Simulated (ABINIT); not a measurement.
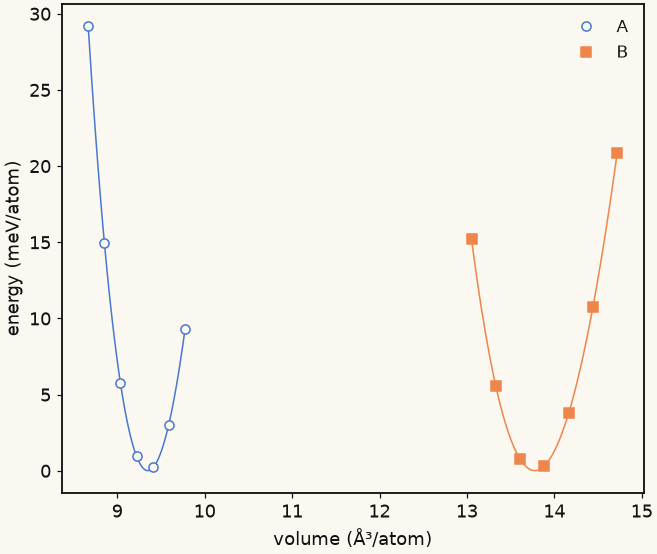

The figure compares two calculations of the energy against volume, each curve from its own zero. The first is for MgO, space group Fm-3m (No. 225).

The cell holds 2 atoms.

Computed with ABINIT 10.8.3: plane-wave DFT, no spin polarisation; energies at scaled volumes of the given cell, shape and fractions fixed, counted from the fit's minimum, third-order Birch-Murnaghan fit. Level: r2SCAN.

| setting | value |
| --- | --- |
| k mesh | 11×11×11 |
| occupations | Fermi–Dirac |
| smearing width | 0.05 eV |
| potentials | JTH PAW PBE v2.0 |
| wave cutoff | 761.9 eV |
| program settings | ecut fine grid 1360.57 eV |

In the second, Mg is replaced by Ca on all its sites, which gives CaO in the same structure.

### Which of A and B is the second calculation, and what did the change do?

B. The equilibrium volume rises from 9.35 to 13.78 Å³/atom (+47 %) and the bulk modulus falls from 166 to 116 GPa (−30 %).

For both, limits of the calculation: pressures at fixed basis lie under the slope of the energies.

V0 and the bulk modulus come from third-order Birch–Murnaghan fits.

Of two timed runs behind this (r2SCAN equation of state; inputs of 2 atoms), the shorter needed 2.8 min of wall time and the longer 5.6 min, on 1 to 4 threads or MPI ranks of Arm Neoverse V1 or Arm Neoverse V2. Launch command of the longer: `abinit run.abi > log 2>&1`. The hosts were shared with other jobs, which can slow a run.
